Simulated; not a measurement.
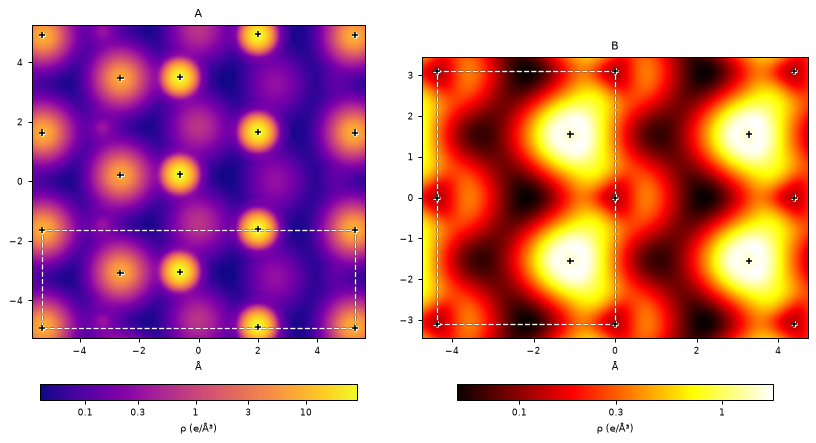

The valence charge density (pseudo) of 2 systems, each on a plane through atoms (crosses mark nuclei in the plane).

These are results of DFT PBE, scalar-relativistic, plane waves, PAW, not measurements.

System 1: SiC, the (011) plane of the conventional cell. Space group F-43m; PAW files of the earlier set (soft_1).

```cif
data_structure
_symmetry_space_group_name_H-M 'P 1'
_symmetry_Int_Tables_number 1
_cell_length_a 4.3795
_cell_length_b 4.3795
_cell_length_c 4.3795
_cell_angle_alpha 90.000
_cell_angle_beta 90.000
_cell_angle_gamma 90.000
_cell_volume 84.00
loop_
_atom_site_label
_atom_site_type_symbol
_atom_site_fract_x
_atom_site_fract_y
_atom_site_fract_z
_atom_site_occupancy
Si1 Si 0.50000 0.50000 0.00000 1
Si2 Si 0.00000 0.50000 0.50000 1
Si3 Si 0.00000 0.00000 0.00000 1
Si4 Si 0.50000 0.00000 0.50000 1
C1 C 0.75000 0.75000 0.25000 1
C2 C 0.25000 0.75000 0.75000 1
C3 C 0.25000 0.25000 0.25000 1
C4 C 0.75000 0.25000 0.75000 1
```

System 2: MgO, the (101̄) plane of the conventional cell. Space group P2₁; a cell that goes back to a database of computed crystals (as listed there, or changed since), not necessarily the ambient phase; not relaxed (largest force 0.4 eV/Å); PAW files of the earlier set (soft_1).

Q: Which map belongs to which system?

A: Panel A is system 2, MgO: the plane holds Mg and O. Mg–O (2.00 Å): the density is about 0.44 e/Å³ at the midpoint. Panel B is system 1, SiC: the plane holds Si and C. Si–C (1.90 Å): ρ is about 0.87 e/Å³ halfway.

Wall-clock times: PBE cell relaxation (2 atoms), 19 s on one thread; PBE single point (8 atoms), 43 s on 2 threads. They ran on Arm Neoverse N1. Launch command of the longer: `dft run input.yaml --threads 2 --pin off --max-ram 4096MiB --backend cpu --events-out ev --progress --plain --runs-dir out`. Each time covers all that its run computed. The hosts were shared, so the times are rough. The program was a development build.
